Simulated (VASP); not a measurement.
## SnAs: 7 runs along one coordinate

System: SnAs (Fm-3m, 2 atoms in the cell).
Method: Kohn-Sham DFT of a periodic cell, PBE, VASP PAW PBE potentials, recommended, no spin polarisation (VASP 6.6.1).

The 7 runs differ only in the geometry, by an even scaling of the cell at fixed fractional positions. The structure derives from an entry of the Crystallography Open Database.

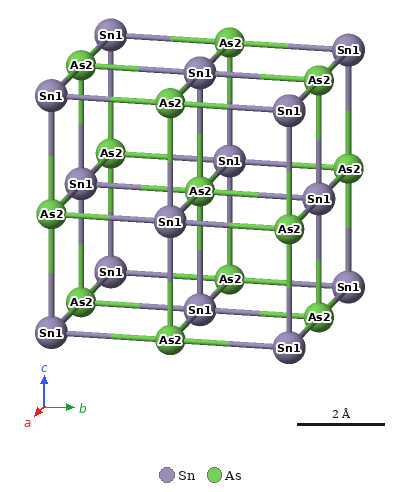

Figure 1. The structure of run 4 (ball-and-stick view of the cell 4 times as large as that of the calculation, set on its symmetry axes, seen slightly off an axis; atoms are numbered from 1 in the order of the input).

## INCAR of run 4
```
ALGO     = Normal         # electronic algorithm
EDIFF    = 1E-7           # SCF threshold, eV
ENCUT    = 520            # plane-wave cutoff, eV
GGA      = PE             # functional
ISIF     = 2              # what is computed and relaxed
ISMEAR   = -1             # smearing method
LASPH    = True           # aspherical terms in the spheres
LCHARG   = False          # write CHGCAR
LREAL    = False          # projectors in reciprocal space
LWAVE    = False          # write WAVECAR
NBANDS   = 16             # bands
NELM     = 80             # most SCF steps
PREC     = Accurate       # precision mode
SIGMA    = 0.05           # smearing width, eV
```

## KPOINTS of run 4
```
k-points
0
Gamma
  8 8 8
```

## POSCAR of run 4
```
SnAs
1.0
    0.0000000000      2.8405000000      2.8405000000
    2.8405000000      0.0000000000      2.8405000000
    2.8405000000      2.8405000000      0.0000000000
Sn As
1 1
Direct
    0.0000000000      0.0000000000      0.0000000000
    0.5000000000      0.5000000000      0.5000000000
```

Command:
```bash
cat potpaw_PBE.64/Sn_d/POTCAR potpaw_PBE.64/As/POTCAR > POTCAR
mpirun -np 1 vasp_std > vasp.out
```

Lattice vectors (Å) and fractional positions of run 4:
```
   0.000000    2.840500    2.840500
   2.840500    0.000000    2.840500
   2.840500    2.840500    0.000000
Sn  0.000000  0.000000  0.000000
As  0.500000  0.500000  0.500000
```

Run 3 has the same physical settings and fractional positions; its lattice vectors (Å) are:
```
   0.000000    2.821436    2.821436
   2.821436    0.000000    2.821436
   2.821436    2.821436    0.000000
```

## Results, with one run withheld

| run | volume per atom (Å³) | free energy per atom, from the lowest run given (meV) | pressure (GPa) |
| --- | --- | --- | --- |
| 1 | 21.543 | 89.86 | 10.90 |
| 2 | 22.002 | 61.83 | 8.67 |
| 3 | 22.460 | ? | ? |
| 4 | 22.918 | 23.12 | 4.94 |
| 5 | 23.377 | 11.21 | 3.35 |
| 6 | 23.835 | 3.63 | 1.90 |
| 7 | 24.294 | 0.00 | 0.59 |

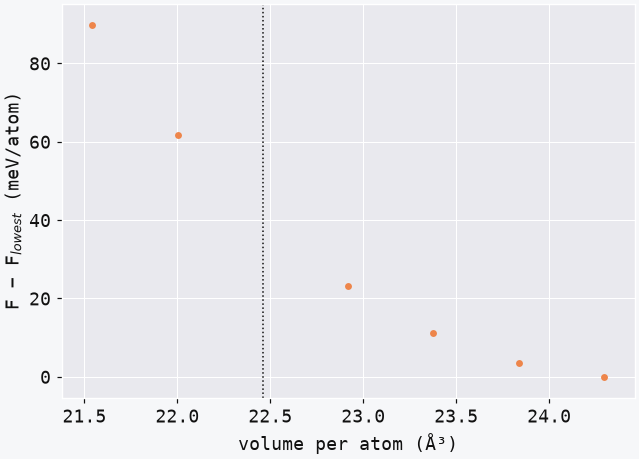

Figure 2. Free energy per atom of the runs given; the dotted line marks run 3.

Estimate the energy of run 3 from the others.

A cubic polynomial in V^(−2/3) (the Birch–Murnaghan form), fitted to the 6 runs given, misses them by at most 0.02 meV per atom. With x = V^(−2/3) − 0.12379 Å⁻², it reads F = 21.832 + 8366.4 x + 7.9241e+05 x² + 1.5517e+06 x³ (meV per atom). At run 3 it gives 39.81 meV per atom, and the run itself gives 39.82. The slope of the fit gives a pressure −dF/dV of 6.74 GPa there, and the run prints 6.69 GPa. The fit has no minimum inside this range.

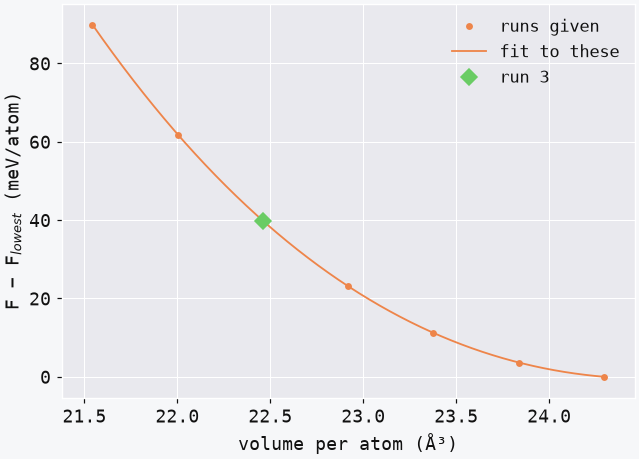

Figure 3. The fit and the withheld run.

## OSZICAR and lines of OUTCAR (run 3)
```
N       E                     dE             d eps       ncg     rms          rms(c)
DAV:   1     0.118366036839E+03    0.11837E+03   -0.92228E+03   936   0.149E+03
DAV:   2     0.287270168265E+00   -0.11808E+03   -0.11460E+03  1080   0.363E+02
DAV:   3    -0.843822844540E+01   -0.87255E+01   -0.86948E+01  1192   0.826E+01
DAV:   4    -0.862896659065E+01   -0.19074E+00   -0.19069E+00  1072   0.130E+01
DAV:   5    -0.863563162999E+01   -0.66650E-02   -0.66649E-02  1296   0.229E+00    0.294E+00
DAV:   6    -0.853297990119E+01    0.10265E+00   -0.19144E-01  1336   0.427E+00    0.172E+00
DAV:   7    -0.852747450415E+01    0.55054E-02   -0.50410E-02  1248   0.156E+00    0.589E-01
DAV:   8    -0.852790388774E+01   -0.42938E-03   -0.46112E-03  1184   0.723E-01    0.656E-02
DAV:   9    -0.852798375741E+01   -0.79870E-04   -0.35809E-04  1272   0.235E-01    0.604E-02
DAV:  10    -0.852798451166E+01   -0.75425E-06   -0.30040E-05  1096   0.400E-02    0.335E-02
DAV:  11    -0.852798420571E+01    0.30595E-06   -0.13968E-05  1256   0.339E-02    0.438E-03
DAV:  12    -0.852798412251E+01    0.83208E-07   -0.16431E-06  1184   0.124E-02    0.385E-03
DAV:  13    -0.852798397229E+01    0.15022E-06   -0.10455E-07   832   0.290E-03    0.177E-03
DAV:  14    -0.852798398472E+01   -0.12437E-07   -0.62667E-08   640   0.245E-03
   1 F= -.85279840E+01 E0= -.85233892E+01  d E =-.918956E-02
[... from OUTCAR:]
  free energy    TOTEN  =        -8.52798398 eV
  energy without entropy =       -8.51879443  energy(sigma->0) =       -8.52338921
 E-fermi :   7.5280     XC(G=0): -10.5117     alpha+bet :-12.9564
  free  energy   TOTEN  =        -8.5279839847 eV
  energy  without entropy=       -8.5187944258  energy(sigma->0) =       -8.52338921
```

Wall-clock times with 2 atoms in the input: PBE single point, 20 s; PBE equation of state (6 runs), 21 to 32 s each. They ran on one MPI rank of Intel Xeon Platinum 8488C (Sapphire Rapids). The times give a sense of scale, and aren't a controlled comparison. The hosts were shared with other jobs.
